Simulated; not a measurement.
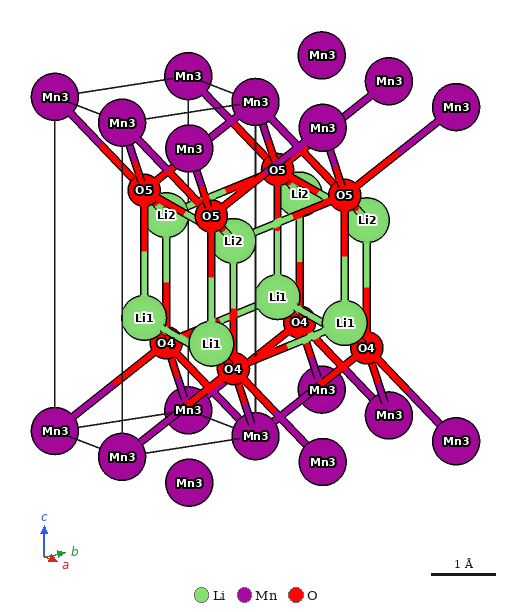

The starting point is solid Li2MnO2 (set up in P-3m1). The picture is a ball-and-stick view of the cell of the calculation, repeated 2 × 2 × 1 with one cell outlined, seen slightly off an axis.

Computed with an electronic-structure code, DFT PBE+U, scalar-relativistic, plane waves, PAW. (plane-wave cutoff 420 eV; k-point mesh 12 × 12 × 6; occupations gaussian; smearing width 0.02 eV; U Mn 3.9 eV; collinear spin)

Change: The volume is changed by −6.0 %. The cell's shape and the atoms are relaxed at that volume.

The input:
```yaml
crystal:
  lattice:
    - [3.1583454084, 0.0, 0.0]
    - [-1.5791727042, 2.7352073576, 0.0]
    - [0.0, 0.0, 5.2121587609]
  atoms:
    - { symbol: Li, position: [0.6666666667, 0.3333333333, 0.3702296617] }
    - { symbol: Li, position: [0.3333333333, 0.6666666667, 0.6297703383] }
    - { symbol: Mn, position: [0.0, 0.0, 0.0], spin: 4.74 }
    - { symbol: O, position: [0.3333333333, 0.6666666667, 0.2497685199] }
    - { symbol: O, position: [0.6666666667, 0.3333333333, 0.7502314801] }
basis:
  ecutwfc: 420
kpoints:
  mp_grid: { grid: [12, 12, 6] }
hamiltonian:
  xc: pbe
  hubbard: { sites: [{ species: Mn, l: d, u_eff: 3.9 }] }
scf:
  occupations: { method: gaussian, width: 0.02 }
output:
  forces: true
  stress: true
  eigenvalues: true
  populations: true
magnetization:
  spin_polarized: true
relax:
  adjacent_minimum: "off"
  f_tol: 0.01
  max_steps: 30
  cell: { stress_tol: 0.1, fix: [volume] }
```

> What is the effect?

The energy rises by 12.4 meV per atom. The pressure goes from 0.0 to 7.3 GPa. The absolute magnetisation stays at 5.00 μB per cell. The gap on the k-mesh goes from 2.46 to 2.72 eV. The drawn cell changes as follows: a = b 3.224 → 3.159 Å (−2.0 %), c 5.323 → 5.208 Å (−2.1 %); the volume changes by −6.0 %. The largest moves relative to the cell, 0.012 Å, are those of O4 and O5. O5 goes along −c. Largest moves by element: O 0.012 Å, Li 0.009 Å. Mn stays in place. Some distances before and after: Li–O 2.033 → 1.968 Å, Li–O 1.969 → 1.929 Å, Mn–O 2.284 → 2.244 Å. The space group stays P-3m1 (No. 164).

The changed structure in the same view:

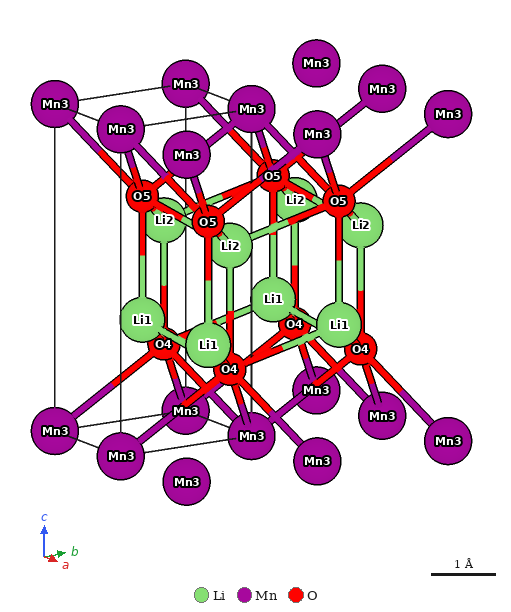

Wall time of the runs with 5 atoms in the input: PBE+U fixed-volume relaxation, 57 s on one thread (processor not recorded); PBE+U cell relaxation, 68 s on one thread of Arm Neoverse V1. Launch command of the longer: `dft run input.yaml --threads 1 --pin off --max-ram 2560MiB --backend cpu --events-out ev --progress --plain --runs-dir out`. The times give a sense of scale, and aren't a controlled comparison. Some hosts were shared, so the times are rough. The program was a development build.
